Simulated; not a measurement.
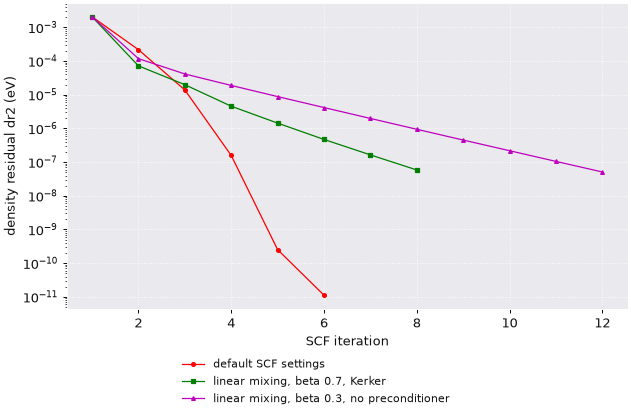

Convergence of one system under several settings.
Pd (Fm-3m, 1 atom in the cell); DFT, PBE, PAW, plane waves, scalar-relativistic; cutoff 420 eV, 10×10×10 k-mesh, Fermi–Dirac smearing of 0.1 eV.
All start from atomic densities corrected by a trained network.

**How did each run end?**

“default SCF settings” converged in 6 iterations. “linear mixing, beta 0.7, Kerker” converged in 8 iterations. “linear mixing, beta 0.3, no preconditioner” converged in 12 iterations.

**Which setting needs the fewest iterations here?**

“default SCF settings”, with 6 against 8 for the next.

The converged runs agree in energy within 1 meV per atom.

Run times: 3 timed runs behind this took 0.39 to 0.48 s of wall time each, on 2 threads of Arm Neoverse V2. The hosts were shared with other jobs. The program was a development build.
